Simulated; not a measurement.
```cif
data_structure
_symmetry_space_group_name_H-M 'P 1'
_symmetry_Int_Tables_number 1
_cell_length_a 3.0385
_cell_length_b 3.0385
_cell_length_c 4.6860
_cell_angle_alpha 90.000
_cell_angle_beta 90.000
_cell_angle_gamma 120.000
_cell_volume 37.47
loop_
_atom_site_label
_atom_site_type_symbol
_atom_site_fract_x
_atom_site_fract_y
_atom_site_fract_z
_atom_site_occupancy
Ti1 Ti 0.33333 0.66667 0.25000 1
Ti2 Ti 0.66667 0.33333 0.75000 1
```

Space group P6₃/mmc; changed on purpose from its base cell (strain +0.0300 x Voigt [1, 1, 0, 0, 0, 0], atoms carried along); computed pressure about −7 GPa in this cell; computed without spin polarisation.

Computed with an electronic-structure code, DFT PBE, scalar-relativistic, plane waves, PAW.

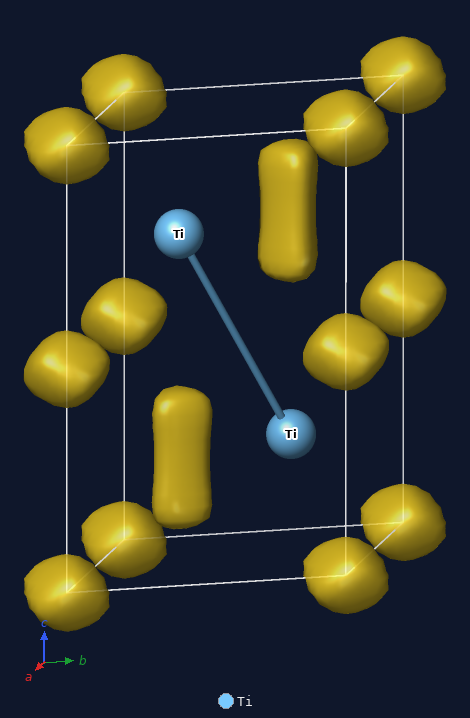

Ti. Isosurface of the electron localisation function at 0.65 (yellow), seen slightly off an axis. Core shells and regions of very low density are left out. Sticks mark near contacts.

In a PAW calculation such maps are meaningful between the atoms, not at the nuclei.

Q: Describe the localisation domains.

A: The ELF exceeds this value in four pockets between the atoms, centred on no nucleus (multi-centre or interstitial), counted in one cell of 2 atoms. Any copies at cell faces, edges or corners count once. There are no localised bonds or lone pairs at this value.

Values along some short contacts:
Ti–Ti (2.93 Å): the ELF is about 0.20 at the midpoint; no localised pair shows between them. Ti–Ti (3.04 Å): the ELF is about 0.30 at the midpoint (no localised pair shows between them).

Q: Does the calculation make it a metal, or give it a gap?

A: It is gapless in this calculation (a metal or semimetal).

The PBE single point behind this (2 atoms in its input) took 4.8 s of wall time on one thread of Intel Xeon Platinum 8488C (Sapphire Rapids), with a peak memory of 0.45 GiB. Command: `dft run input.yaml --threads 1 --pin off --max-ram 2560MiB --backend cpu --events-out ev --progress --plain --runs-dir out`. The host was shared, and the program was a development build.
